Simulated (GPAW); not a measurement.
ZrN

The calculation's input:

```
from ase.dft.bandgap import bandgap
from ase.io import read, write
from ase.units import Bohr, GPa
from gpaw import GPAW, PW
from gpaw.elf import elf_from_dft_calculation

atoms = read('ZrN.xyz')

calc = GPAW(mode=PW(800),
            xc='PBE',
            kpts={'size': (10, 10, 10), 'gamma': True},
            occupations={'name': 'methfessel-paxton', 'order': 0, 'width': 0.012},
            nbands=19,
            convergence={'density': 1e-05, 'energy': 1e-05},
            maxiter=150,
            txt='gpaw.txt')
atoms.calc = calc
energy = atoms.get_potential_energy()
forces = atoms.get_forces()
stress = atoms.get_stress()
calc.write('gs.gpw')
write('result.traj', atoms)
print(f'Energy: {energy:.6f} eV')
print('Forces (eV/A):')
print(forces.round(4))
print('Stress (GPa):', (stress / GPa).round(3))
print('Fermi level:', round(calc.get_fermi_level(), 4), 'eV')
print(f'Gap: {bandgap(calc)[0]:.4f} eV, direct: {bandgap(calc, direct=True)[0]:.4f} eV')

# fields on the real-space grid
write('density.cube', atoms, data=calc.get_pseudo_density() * Bohr**3)
write('potential.cube', atoms, data=calc.get_electrostatic_potential())
write('elf.cube', atoms, data=elf_from_dft_calculation(calc).data)
```

Run with:

```sh
OMP_NUM_THREADS=1 python run.py
```

Below, planes, directions and counts refer to the conventional cell (a = 4.60 Å, b = 4.60 Å, c = 4.60 Å, α = 90.00°, β = 90.00°, γ = 90.00°).

Space group Fm-3m; computed pressure about −3 GPa in this cell.

Method: GPAW Kohn-Sham DFT of a periodic cell, PBE, GPAW PAW data sets (gpaw-data 1.2.1) (GPAW 26.7.0).

Core electrons are frozen (PAW), and the valence fields are smoothed inside the atomic spheres.

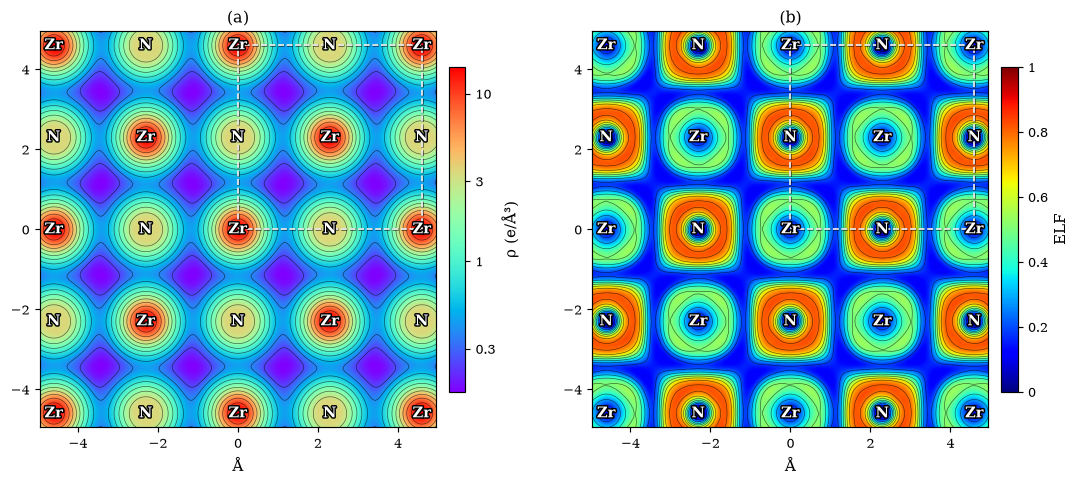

Figure 1. (a) valence charge density (pseudo); (b) ELF on the (010) plane of the conventional cell.

### Describe what can be read from this map.

The plane passes through Zr and N nuclei.
Zr–N (2.30 Å): the density is about 0.44 e/Å³ at the midpoint; the ELF peaks at about 0.80 in the valence shell of N, 0.6 Å from its nucleus, and drops to about 0.20 between the two atoms (no localised pair shows between them).
Between the atoms the lowest density in this plane is 0.17 e/Å³.
The features right at Zr lie inside the PAW spheres, where the map follows smoothed inner orbitals and isn't to be read closely.

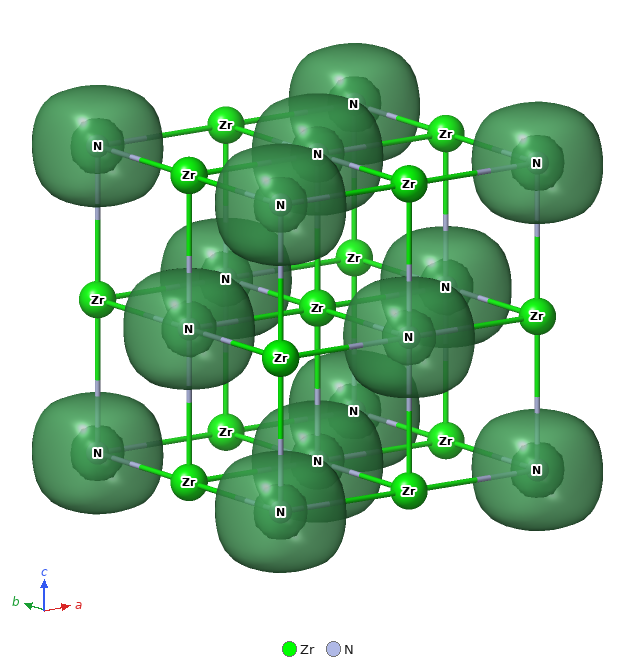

Figure 2. Isosurface of the ELF at 0.65 (green), seen at an oblique angle. Core shells and regions of very low density are left out. Sticks mark near contacts.

### Where are the electrons localised?

At this value the surface marks out four regions wrapped around N (the valence shell of each), counted in one cell of 8 atoms. Regions shared between cells count once.

The PBE single point behind this (2 atoms in its input) needed 28 s (wall time) on one thread of Arm Neoverse V1. The host was shared with other jobs, which can slow a run.
